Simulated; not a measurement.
Cu$_{2}$Se: molecular dynamics (part 1 of 2)

System: Cu$_{2}$Se (F-43m, 24 atoms in the cell).
Method: DFT, PBE, plane waves, PAW, no spin polarisation.

The structure derives from an entry of the Crystallography Open Database. The geometry comes from this level: r2SCAN. It belongs to a series of runs on one base structure; here: NVT, Nosé–Hoover thermostat at 1300 K. Figures and captions count atoms from 1; the log counts them from 0 in places.

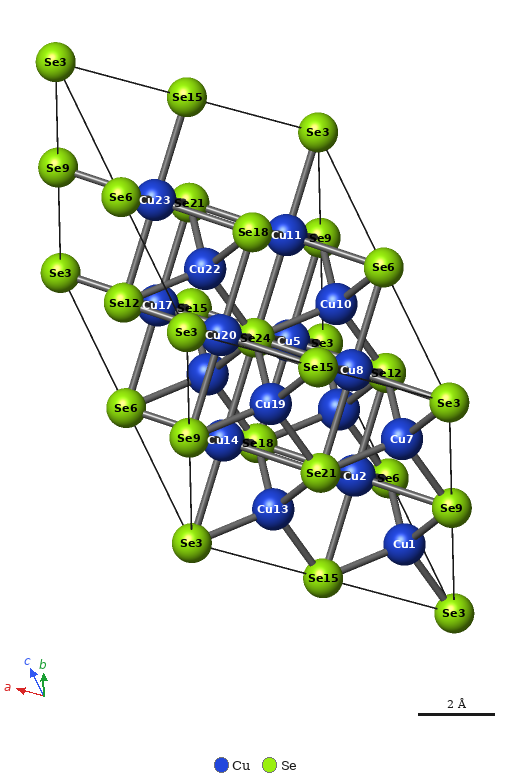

Fig. 1: The input geometry (ball-and-stick view of the cell of the calculation, seen at an oblique angle; atoms are numbered from 1 in the order of the input). An atom can appear more than once, as a periodic image.

### Key numbers

- outcome: finished
- mean temperature over the second half: 841 K
- trajectory: 30 steps, 45 fs
- ensemble: nvt_nose_hoover
- temperature in the input: 1300 K
- time step: 1.5 fs
- space group of the start (tolerance 0.01 Å): F-43m (216)
- electrons treated: 432
- potential energy (free energy of the electrons) (last step): −149751.7862 eV
- Fermi energy (last step): 13.277 eV
- largest force (length of the vector) (last step): 1.997 eV/Å
- hardware: 4 threads of Arm Neoverse V1, 112 GiB of memory available, shared host
- wall time: 7.3 min (CPU time 28 min)
- peak memory: 2.6 GiB

### Notes

So short a trajectory is not equilibrated. The temperature stays far from the 1300 K of the thermostat over the second half: the run isn't equilibrated.

### Input
```yaml
crystal:
  lattice:
    - [0.0, 5.7393190831, 5.7393190831]
    - [5.7393190831, 0.0, 5.7393190831]
    - [5.7393190831, 5.7393190831, 0.0]
  atoms:
    - { symbol: Cu, position: [0.125, 0.125, 0.125] }
    - { symbol: Cu, position: [0.25, 0.25, 0.25] }
    - { symbol: Se, position: [0.0, 0.0, 0.0] }
    - { symbol: Cu, position: [0.125, 0.125, 0.625] }
    - { symbol: Cu, position: [0.25, 0.25, 0.75] }
    - { symbol: Se, position: [0.0, 0.0, 0.5] }
    - { symbol: Cu, position: [0.125, 0.625, 0.125] }
    - { symbol: Cu, position: [0.25, 0.75, 0.25] }
    - { symbol: Se, position: [0.0, 0.5, 0.0] }
    - { symbol: Cu, position: [0.125, 0.625, 0.625] }
    - { symbol: Cu, position: [0.25, 0.75, 0.75] }
    - { symbol: Se, position: [0.0, 0.5, 0.5] }
    - { symbol: Cu, position: [0.625, 0.125, 0.125] }
    - { symbol: Cu, position: [0.75, 0.25, 0.25] }
    - { symbol: Se, position: [0.5, 0.0, 0.0] }
    - { symbol: Cu, position: [0.625, 0.125, 0.625] }
    - { symbol: Cu, position: [0.75, 0.25, 0.75] }
    - { symbol: Se, position: [0.5, 0.0, 0.5] }
    - { symbol: Cu, position: [0.625, 0.625, 0.125] }
    - { symbol: Cu, position: [0.75, 0.75, 0.25] }
    - { symbol: Se, position: [0.5, 0.5, 0.0] }
    - { symbol: Cu, position: [0.625, 0.625, 0.625] }
    - { symbol: Cu, position: [0.75, 0.75, 0.75] }
    - { symbol: Se, position: [0.5, 0.5, 0.5] }
kpoints:
  mp_grid: { grid: [2, 2, 2] }
hamiltonian:
  xc: pbe
scf:
  occupations: { method: fermi_dirac, width: 0.112 }
md:
  ensemble: nvt_nose_hoover
  temperature: 1300
  timestep: 1.5
  n_steps: 30
  initial_velocities: maxwell_boltzmann
  seed: 321
```

Launch command:
```bash
dft run input.yaml --threads 4 --pin off --max-ram 3686MiB --backend cpu --events-out ev --progress --plain --runs-dir out
```

### What the program printed
```
Warning: md: disabling space-group detection — thermal motion breaks the input geometry's symmetry, so no spatial operation reduces the k-mesh or symmetrises the density; time reversal is kept, so that k and −k are solved as one point where they differ and the mesh holds both, and exact exchange and, on two spinor components, a DFT+U term hold to it where the run has them: on two components no moment then forms, and a state that bears one, which a typed moment (crystal.atoms[].spin; refused beside efield: under a hybrid functional) reaches, can lie lower, under hf by electronvolts; crystal.symmetry.detect: false (a key that needs symmetry detection or time reversal refuses this as the deck is read) with time_reversal: false beside it drops time reversal too
band count auto-derived: 261 (N_el = 432.0; filled up to band 216; 260 by the electrons, moments and atoms)
Engine: dft, aarch64-unknown-linux-gnu
Pseudopotentials: kind: paw
Pseudopotential: Cu, paw, valence charge 19, recommended cutoff 420 eV (normal), Cu.paw
Pseudopotential: Se, paw, valence charge 16, recommended cutoff 420 eV (normal), Se.paw
Functional definition: PBE
  parameter kappa = 0.804
  parameter beta = 0.06672455060314922
  exchange = pbe_x(kappa = kappa, mu = beta*pi^2/3)
  correlation = pbe_c(beta = beta)
Crystal: 24 atoms, lattice volume = 378.104 Å³
Basis set: ecut = 420 eV, 7391 PW (Γ), exchange–correlation on 120×120×120 points (8 copies of the dense FFT grid, shifted against one another)
Bands: 261, of which v1, the nominal top of the filled ones, is band 216 counted from 1 (215 counted from 0)
Symmetry: 1 space group operations
k-points: 8
Non-local potential: Cu, projectors of the file, l = 0: 3, l = 1: 2, l = 2: 3, l = 3: 1
Non-local potential: Se, projectors of the file, l = 0: 2, l = 1: 2, l = 2: 3, l = 3: 1
PAW form: soft (Blöchl's): semilocal exchange-correlation on the pseudo side does not see the compensation charge
PAW one-centre angular grid: Cu, 590 points (default); XC on 64 Gauss nodes
PAW one-centre angular grid: Se, 590 points (default); XC on 64 Gauss nodes
Initial density: superposition of atomic densities (neutral atoms: chi_scale 0, normalization atom), corrected by the library's trained network
Initial wavefunctions: pseudopotential atomic-orbital guess
Functional: x = pbe(κ = 0.804, μ = 0.2195149727645171), c = pbe(β = 0.06672455060314922)
SCF iter   1: F=—  HF=-149753.544445 eV  |F-HF|=—  |Δ(HF+E_count)|=         —  Δρ=3.92e-3  dr2=5.16e-2  ethr=1.77e-3  ⟨swp⟩=5.0  Hψ=7030  notcnv=0  defer=118
preconditioner: auto → LDOS  [insulator: Δε(μ)=0.935 eV  Ē_g=9.305 eV  σ=0.112 eV  W_gap=0.72  n_scr=136 (ndim 8)  ℏωp=28.6 eV  f_vac=0.064  D(μ)=7.70/eV (n_scr^D=58)  ε∞_Penn≈10.4  β→1.0]
SCF iter   2: F=—  HF=-149753.552104 eV  |F-HF|=—  |Δ(HF+E_count)|=   7.66e-3  Δρ=5.50e-3  dr2=5.94e-2  ethr=1.19e-5  ⟨swp⟩=2.0  Hψ=3827  notcnv=0  defer=147
SCF iter   3: F=—  HF=-149753.540473 eV  |F-HF|=—  |Δ(HF+E_count)|=   1.16e-2  Δρ=2.75e-3  dr2=1.53e-2  ethr=1.19e-5  ⟨swp⟩=2.0  Hψ=3592  notcnv=0  defer=147
SCF iter   4: F=—  HF=-149753.536085 eV  |F-HF|=—  |Δ(HF+E_count)|=   4.39e-3  Δρ=6.64e-4  dr2=9.03e-4  ethr=3.55e-6  ⟨swp⟩=2.0  Hψ=2534  notcnv=0  defer=147
SCF iter   5: F=—  HF=-149753.535821 eV  |F-HF|=—  |Δ(HF+E_count)|=   2.65e-4  Δρ=1.12e-4  dr2=3.13e-5  ethr=2.09e-7  ⟨swp⟩=2.0  Hψ=3233  notcnv=0  defer=147
SCF iter   6: F=—  HF=-149753.535838 eV  |F-HF|=—  |Δ(HF+E_count)|=   1.74e-5  Δρ=1.75e-5  dr2=1.01e-6  ethr=7.25e-9  ⟨swp⟩=2.0  Hψ=2719  notcnv=0  defer=147
SCF iter   7: F=—  HF=-149753.535838 eV  |F-HF|=—  |Δ(HF+E_count)|=   4.94e-8  Δρ=1.01e-5  dr2=2.76e-7  ethr=2.34e-10  ⟨swp⟩=2.5  Hψ=2933  notcnv=0  defer=147
SCF iter   8: F=-149753.535838 eV  HF=-149753.535838 eV  |F-HF|=5.24e-9  |Δ(HF+E_count)|=   4.39e-8  Δρ=1.85e-6  dr2=7.28e-9  ethr=5.56e-12  ⟨swp⟩=3.2  Hψ=7498  notcnv=0
SCF 1 converged in 8 iterations: F = -149753.535838 eV  dr2 = 7.28e-9
  greatest PAW one-centre occupation: 1.000 electrons in one spin orbital (limit 2), on the Cu atom at site 13 (counted from 0), in its partial waves of l = 0
md step     0: t =     0.00 fs  T =  1300.0 K  F+E_penalty+E_count = -149753.53583794 eV  E_kin = 3.864874 eV  conserved = -149749.67096397 eV  (8 SCF iters)
Initial density: handed on by an earlier stage of this run
Initial wavefunctions: those handed on with the density
iter 1 solved again at ethr=9.07e-7 eV; its pass at ethr=3.10e-3 eV (dr2=3.92e-3 eV) is discarded
SCF iter   1: F=—  HF=-149753.532396 eV  |F-HF|=—  |Δ(HF+E_count)|=         —  Δρ=1.11e-3  dr2=3.84e-3  ethr=9.07e-7  ⟨swp⟩=2.8  Hψ=10227  notcnv=0
preconditioner: auto → LDOS  [insulator: Δε(μ)=0.926 eV  Ē_g=9.284 eV  σ=0.112 eV  W_gap=0.73  n_scr=136 (ndim 8)  ℏωp=28.6 eV  f_vac=0.068  D(μ)=7.76/eV (n_scr^D=58)  ε∞_Penn≈10.5  β→1.0]
SCF iter   2: F=—  HF=-149753.532236 eV  |F-HF|=—  |Δ(HF+E_count)|=   1.61e-4  Δρ=6.18e-4  dr2=2.44e-3  ethr=8.88e-7  ⟨swp⟩=2.0  Hψ=3316  notcnv=0
SCF iter   3: F=—  HF=-149753.531524 eV  |F-HF|=—  |Δ(HF+E_count)|=   7.11e-4  Δρ=2.88e-4  dr2=3.13e-4  ethr=5.66e-7  ⟨swp⟩=2.0  Hψ=3308  notcnv=0
SCF iter   4: F=—  HF=-149753.531494 eV  |F-HF|=—  |Δ(HF+E_count)|=   3.02e-5  Δρ=1.23e-4  dr2=4.46e-5  ethr=7.24e-8  ⟨swp⟩=2.0  Hψ=3812  notcnv=0
SCF iter   5: F=—  HF=-149753.531527 eV  |F-HF|=—  |Δ(HF+E_count)|=   3.28e-5  Δρ=3.63e-5  dr2=5.04e-6  ethr=1.03e-8  ⟨swp⟩=2.0  Hψ=2689  notcnv=0
SCF iter   6: F=—  HF=-149753.531362 eV  |F-HF|=—  |Δ(HF+E_count)|=   1.65e-4  Δρ=2.04e-5  dr2=1.17e-6  ethr=1.17e-9  ⟨swp⟩=2.0  Hψ=2836  notcnv=0
SCF iter   7: F=—  HF=-149753.531362 eV  |F-HF|=—  |Δ(HF+E_count)|=   1.83e-7  Δρ=6.22e-6  dr2=1.19e-7  ethr=2.70e-10  ⟨swp⟩=2.0  Hψ=3612  notcnv=0
SCF iter   8: F=-149753.531362 eV  HF=-149753.531362 eV  |F-HF|=6.40e-9  |Δ(HF+E_count)|=   5.03e-9  Δρ=1.97e-6  dr2=1.09e-8  ethr=5.56e-12  ⟨swp⟩=4.0  Hψ=6186  notcnv=0
SCF 2 converged in 8 iterations: F = -149753.531362 eV  dr2 = 1.09e-8
  greatest PAW one-centre occupation: 1.000 electrons in one spin orbital (limit 2), on the Cu atom at site 16 (counted from 0), in its partial waves of l = 0
md step     1: t =     1.50 fs  T =  1298.5 K  F+E_penalty+E_count = -149753.53136174 eV  E_kin = 3.860409 eV  conserved = -149749.67095280 eV  (8 SCF iters)
[... from here on the SCF iterations and repeated set-up lines of each step are left out, up to the last step ...]
SCF 3 converged in 8 iterations: F = -149753.518030 eV  dr2 = 1.11e-8
md step     2: t =     3.00 fs  T =  1294.0 K  F+E_penalty+E_count = -149753.51803046 eV  E_kin = 3.847095 eV  conserved = -149749.67093843 eV  (8 SCF iters)
SCF 4 converged in 8 iterations: F = -149753.496027 eV  dr2 = 1.10e-8
md step     3: t =     4.50 fs  T =  1286.6 K  F+E_penalty+E_count = -149753.49602700 eV  E_kin = 3.825119 eV  conserved = -149749.67092182 eV  (8 SCF iters)
SCF 5 converged in 8 iterations: F = -149753.465584 eV  dr2 = 1.09e-8
md step     4: t =     6.00 fs  T =  1276.4 K  F+E_penalty+E_count = -149753.46558393 eV  E_kin = 3.794724 eV  conserved = -149749.67090283 eV  (8 SCF iters)
SCF 6 converged in 4 iterations: F = -149753.426985 eV  dr2 = 9.34e-9
md step     5: t =     7.50 fs  T =  1263.4 K  F+E_penalty+E_count = -149753.42698530 eV  E_kin = 3.756207 eV  conserved = -149749.67088211 eV  (4 SCF iters)
SCF 7 converged in 3 iterations: F = -149753.380570 eV  dr2 = 2.06e-8
md step     6: t =     9.00 fs  T =  1247.9 K  F+E_penalty+E_count = -149753.38056994 eV  E_kin = 3.709921 eV  conserved = -149749.67085925 eV  (3 SCF iters)
SCF 8 converged in 3 iterations: F = -149753.326736 eV  dr2 = 4.29e-9
md step     7: t =    10.50 fs  T =  1229.8 K  F+E_penalty+E_count = -149753.32673588 eV  E_kin = 3.656286 eV  conserved = -149749.67083303 eV  (3 SCF iters)
SCF 9 converged in 3 iterations: F = -149753.265945 eV  dr2 = 3.24e-9
md step     8: t =    12.00 fs  T =  1209.5 K  F+E_penalty+E_count = -149753.26594517 eV  E_kin = 3.595785 eV  conserved = -149749.67080290 eV  (3 SCF iters)
SCF 10 converged in 3 iterations: F = -149753.198729 eV  dr2 = 6.65e-9
md step     9: t =    13.50 fs  T =  1187.0 K  F+E_penalty+E_count = -149753.19872904 eV  E_kin = 3.528970 eV  conserved = -149749.67076826 eV  (3 SCF iters)
SCF 11 converged in 8 iterations: F = -149753.125692 eV  dr2 = 1.08e-8
md step    10: t =    15.00 fs  T =  1162.6 K  F+E_penalty+E_count = -149753.12569234 eV  E_kin = 3.456470 eV  conserved = -149749.67072833 eV  (8 SCF iters)
SCF 12 converged in 4 iterations: F = -149753.047517 eV  dr2 = 4.27e-9
md step    11: t =    16.50 fs  T =  1136.6 K  F+E_penalty+E_count = -149753.04751673 eV  E_kin = 3.378990 eV  conserved = -149749.67068364 eV  (4 SCF iters)
SCF 13 converged in 3 iterations: F = -149752.964962 eV  dr2 = 9.45e-9
md step    12: t =    18.00 fs  T =  1109.1 K  F+E_penalty+E_count = -149752.96496201 eV  E_kin = 3.297310 eV  conserved = -149749.67063472 eV  (3 SCF iters)
SCF 14 converged in 3 iterations: F = -149752.878865 eV  dr2 = 6.04e-9
md step    13: t =    19.50 fs  T =  1080.5 K  F+E_penalty+E_count = -149752.87886492 eV  E_kin = 3.212289 eV  conserved = -149749.67058164 eV  (3 SCF iters)
SCF 15 converged in 3 iterations: F = -149752.790135 eV  dr2 = 1.68e-8
md step    14: t =    21.00 fs  T =  1051.1 K  F+E_penalty+E_count = -149752.79013459 eV  E_kin = 3.124856 eV  conserved = -149749.67052396 eV  (3 SCF iters)
SCF 16 converged in 3 iterations: F = -149752.699745 eV  dr2 = 7.99e-9
md step    15: t =    22.50 fs  T =  1021.2 K  F+E_penalty+E_count = -149752.69974455 eV  E_kin = 3.036003 eV  conserved = -149749.67046229 eV  (3 SCF iters)
SCF 17 converged in 3 iterations: F = -149752.608721 eV  dr2 = 1.77e-9
md step    16: t =    24.00 fs  T =   991.2 K  F+E_penalty+E_count = -149752.60872060 eV  E_kin = 2.946769 eV  conserved = -149749.67039851 eV  (3 SCF iters)
SCF 18 converged in 3 iterations: F = -149752.518125 eV  dr2 = 5.15e-9
md step    17: t =    25.50 fs  T =   961.4 K  F+E_penalty+E_count = -149752.51812490 eV  E_kin = 2.858230 eV  conserved = -149749.67033368 eV  (3 SCF iters)
SCF 19 converged in 3 iterations: F = -149752.429036 eV  dr2 = 2.15e-9
md step    18: t =    27.00 fs  T =   932.2 K  F+E_penalty+E_count = -149752.42903599 eV  E_kin = 2.771476 eV  conserved = -149749.67026894 eV  (3 SCF iters)
SCF 20 converged in 3 iterations: F = -149752.342526 eV  dr2 = 5.98e-9
md step    19: t =    28.50 fs  T =   904.0 K  F+E_penalty+E_count = -149752.34252559 eV  E_kin = 2.687586 eV  conserved = -149749.67020574 eV  (3 SCF iters)
SCF 21 converged in 8 iterations: F = -149752.259633 eV  dr2 = 8.09e-9
md step    20: t =    30.00 fs  T =   877.1 K  F+E_penalty+E_count = -149752.25963304 eV  E_kin = 2.607608 eV  conserved = -149749.67014624 eV  (8 SCF iters)
SCF 22 converged in 4 iterations: F = -149752.181338 eV  dr2 = 1.32e-9
md step    21: t =    31.50 fs  T =   851.8 K  F+E_penalty+E_count = -149752.18133825 eV  E_kin = 2.532529 eV  conserved = -149749.67009232 eV  (4 SCF iters)
SCF 23 converged in 3 iterations: F = -149752.108535 eV  dr2 = 9.52e-9
md step    22: t =    33.00 fs  T =   828.5 K  F+E_penalty+E_count = -149752.10853475 eV  E_kin = 2.463248 eV  conserved = -149749.67004537 eV  (3 SCF iters)
SCF 24 converged in 3 iterations: F = -149752.042004 eV  dr2 = 5.19e-9
md step    23: t =    34.50 fs  T =   807.5 K  F+E_penalty+E_count = -149752.04200426 eV  E_kin = 2.400554 eV  conserved = -149749.67000732 eV  (3 SCF iters)
SCF 25 converged in 3 iterations: F = -149751.982394 eV  dr2 = 9.73e-9
md step    24: t =    36.00 fs  T =   788.8 K  F+E_penalty+E_count = -149751.98239436 eV  E_kin = 2.345103 eV  conserved = -149749.66997887 eV  (3 SCF iters)
SCF 26 converged in 3 iterations: F = -149751.930201 eV  dr2 = 3.13e-9
md step    25: t =    37.50 fs  T =   772.8 K  F+E_penalty+E_count = -149751.93020055 eV  E_kin = 2.297402 eV  conserved = -149749.66996045 eV  (3 SCF iters)
SCF 27 converged in 2 iterations: F = -149751.885754 eV  dr2 = 2.03e-8
md step    26: t =    39.00 fs  T =   759.4 K  F+E_penalty+E_count = -149751.88575406 eV  E_kin = 2.257795 eV  conserved = -149749.66995262 eV  (2 SCF iters)
SCF 28 converged in 3 iterations: F = -149751.849216 eV  dr2 = 2.03e-8
md step    27: t =    40.50 fs  T =   748.9 K  F+E_penalty+E_count = -149751.84921622 eV  E_kin = 2.226459 eV  conserved = -149749.66995549 eV  (3 SCF iters)
SCF 29 converged in 3 iterations: F = -149751.820579 eV  dr2 = 2.13e-8
md step    28: t =    42.00 fs  T =   741.1 K  F+E_penalty+E_count = -149751.82057941 eV  E_kin = 2.203405 eV  conserved = -149749.66996847 eV  (3 SCF iters)
SCF 30 converged in 3 iterations: F = -149751.799675 eV  dr2 = 1.59e-9
md step    29: t =    43.50 fs  T =   736.1 K  F+E_penalty+E_count = -149751.79967491 eV  E_kin = 2.188486 eV  conserved = -149749.66999095 eV  (3 SCF iters)
iter 1 solved again at ethr=5.86e-7 eV; its pass at ethr=3.10e-3 eV (dr2=2.53e-3 eV) is discarded
SCF iter   1: F=—  HF=-149751.786930 eV  |F-HF|=—  |Δ(HF+E_count)|=         —  Δρ=1.02e-3  dr2=2.63e-3  ethr=5.86e-7  ⟨swp⟩=2.2  Hψ=10195  notcnv=0
preconditioner: auto → LDOS  [metal: Δε(μ)=0.108 eV  Ē_g=9.422 eV  σ=0.112 eV  W_gap=0.24  n_scr=136 (ndim 8)  ℏωp=28.6 eV  f_vac=0.066  D(μ)=5.41/eV (n_scr^D=26)  β→1.0]
SCF iter   2: F=—  HF=-149751.786875 eV  |F-HF|=—  |Δ(HF+E_count)|=   5.54e-5  Δρ=7.51e-4  dr2=2.06e-3  ethr=5.86e-7  ⟨swp⟩=2.0  Hψ=3758  notcnv=0
SCF iter   3: F=—  HF=-149751.786387 eV  |F-HF|=—  |Δ(HF+E_count)|=   4.87e-4  Δρ=4.26e-4  dr2=4.37e-4  ethr=4.77e-7  ⟨swp⟩=2.0  Hψ=3756  notcnv=0
SCF iter   4: F=—  HF=-149751.786255 eV  |F-HF|=—  |Δ(HF+E_count)|=   1.33e-4  Δρ=7.66e-5  dr2=2.40e-5  ethr=1.01e-7  ⟨swp⟩=2.0  Hψ=3496  notcnv=0
SCF iter   5: F=—  HF=-149751.786187 eV  |F-HF|=—  |Δ(HF+E_count)|=   6.78e-5  Δρ=2.83e-5  dr2=1.80e-6  ethr=5.56e-9  ⟨swp⟩=2.0  Hψ=3011  notcnv=0
SCF iter   6: F=—  HF=-149751.786187 eV  |F-HF|=—  |Δ(HF+E_count)|=   1.22e-7  Δρ=1.35e-5  dr2=4.17e-7  ethr=4.16e-10  ⟨swp⟩=2.0  Hψ=3715  notcnv=0
SCF iter   7: F=-149751.786187 eV  HF=-149751.786187 eV  |F-HF|=8.38e-9  |Δ(HF+E_count)|=   4.87e-8  Δρ=2.94e-6  dr2=2.13e-8  ethr=5.56e-12  ⟨swp⟩=3.0  Hψ=7671  notcnv=0
SCF 31 converged in 7 iterations: F = -149751.786187 eV  dr2 = 2.13e-8
md step    30: t =    45.00 fs  T =   733.7 K  F+E_penalty+E_count = -149751.78618680 eV  E_kin = 2.181409 eV  conserved = -149749.67002263 eV  (7 SCF iters)
```
